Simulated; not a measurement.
System: Li₂VO₂, space group P-3m1 (No. 164).

Structure:
```yaml
crystal:
  lattice:
    - [3.23017, 0.00000, 0.00000]
    - [-1.61509, 2.79741, 0.00000]
    - [0.00000, 0.00000, 5.19310]
  atoms:
    - { symbol: Li, position: [0.33333, 0.66667, 0.13465] }
    - { symbol: Li, position: [0.66667, 0.33333, 0.86535] }
    - { symbol: V, position: [0.00000, 0.00000, 0.50000] }
    - { symbol: O, position: [0.33333, 0.66667, 0.74015] }
    - { symbol: O, position: [0.66667, 0.33333, 0.25985] }
```

Method: several magnetic starts of one crystal ranked at fixed atoms, signs over the magnetic atoms (u up, d down); plane-wave DFT of a periodic cell. Level: r2SCAN.

cell charge 0 e; exact exchange fraction 0; potentials PAW default; wave cutoff 500 eV; k mesh 12x12x8; k shift none; occupation rule Gaussian; occupation width 0.02 eV.

Describe the result: the energy above the lowest of each magnetic start. The cases: non-magnetic; ferromagnetic.

Among these starts the lowest is ferromagnetic; non-magnetic is 324 meV/atom higher. The largest site moment, in μB, is 0.000 for non-magnetic and 2.326 for ferromagnetic. The final order is non-magnetic for non-magnetic and ferromagnetic for ferromagnetic.

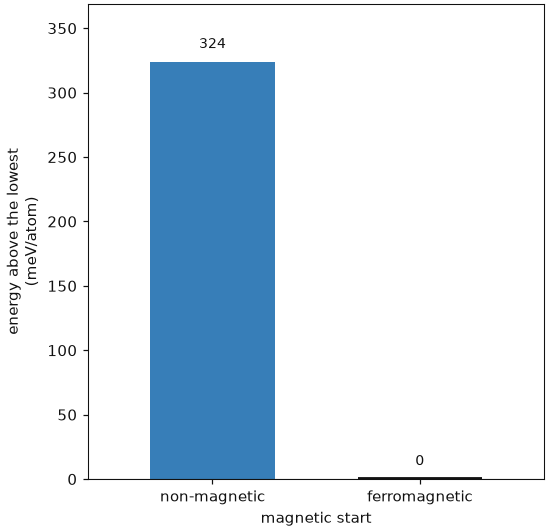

Note: not tested for a lower state; the state may not be the lowest.

Time and hardware: of two timed runs behind this (r2SCAN single point; inputs of 5 atoms), the shorter needed 16 s of wall time and the longer 47 s, on one thread of Arm Neoverse V2. Launch command: `dft run input.yaml --threads 1 --pin off --max-ram 2560MiB --backend cpu --events-out ev --progress --plain --runs-dir out`. The hosts were shared with other jobs. The program was a development build.
